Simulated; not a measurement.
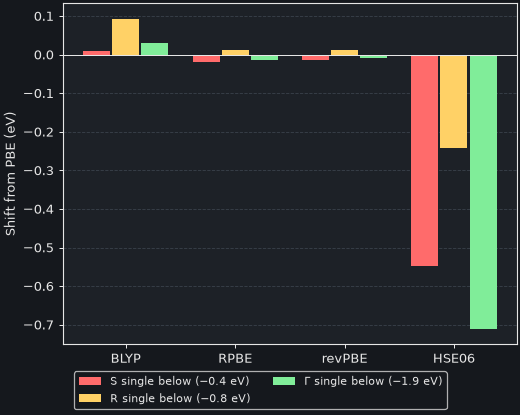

Levels near the Fermi level of GaAs, space group Imm2 (No. 44), 2 atoms in the primitive cell (a = 3.91 Å, b = 3.91 Å, c = 3.91 Å, α = 101.29°, β = 95.33°, γ = 135.34°), a metal, by five methods on one cell, as shifts from PBE. Each level is counted from the Fermi level of its run and named by k point, degeneracy (spin aside) and side; the legend gives its PBE energy. In reduced coordinates of the cell that was run, S is (0, 0, 0.5) and R is (0.5, 0, 0).

> Which method departs most from PBE, and how?

HSE06: it moves S single below by −0.55 eV, R single below by −0.24 eV and Γ single below by −0.71 eV. Exact exchange pushes filled levels down from the Fermi level and so widens the occupied bands. At these levels the other methods stay within 0.09 eV of PBE.

| method | S single below (eV) | R single below (eV) | Γ single below (eV) |
| --- | --- | --- | --- |
| BLYP | −0.36 | −0.74 | −1.90 |
| PBE | −0.36 | −0.83 | −1.93 |
| RPBE | −0.39 | −0.82 | −1.94 |
| revPBE | −0.38 | −0.82 | −1.94 |
| HSE06 | −0.91 | −1.07 | −2.64 |

Settings. BLYP: built-in PAW, 10×10×10 k mesh, 420 eV cutoff, Fermi-Dirac smearing of 0.05 eV. PBE: built-in PAW, 10×10×10 k mesh, 420 eV cutoff, Gaussian smearing of 0.011 eV. RPBE: built-in PAW, 10×10×10 k mesh, 420 eV cutoff, Fermi-Dirac smearing of 0.05 eV. revPBE: built-in PAW, 10×10×10 k mesh, 420 eV cutoff, Fermi-Dirac smearing of 0.05 eV. HSE06: built-in PAW, 6×6×6 k mesh, 420 eV cutoff, Fermi-Dirac smearing of 0.05 eV. No run carries moments or holds spin-orbit coupling.

Spin-orbit coupling is left out, which matters for As. The usual form of GaAs is zincblende. BLYP, RPBE, revPBE and HSE06: the PAW data sets were made with another functional. BLYP, PBE, RPBE and revPBE: the k mesh is thin for a metal, so its Fermi level is uncertain. HSE06: the k mesh is coarse, so the values aren't converged, least of all with exact exchange. The meshes or smearings differ, which moves the Fermi levels.

Wall times with 2 atoms in the input: revPBE band structure, 4.8 s on 2 threads; BLYP band structure, 5.6 s on 2 threads; RPBE band structure, 6 s on 2 threads; PBE single point, 6.8 s on 2 threads; HSE06 single point, 23 s on one NVIDIA H100 GPU, with 2 threads. They ran on 2 threads of various AMD EPYC, Arm Neoverse and Intel Xeon processors, plus one NVIDIA H100 GPU for one of the runs. The times give a sense of scale, and aren't a controlled comparison. The hosts were shared, so the times are rough. The program was a development build.
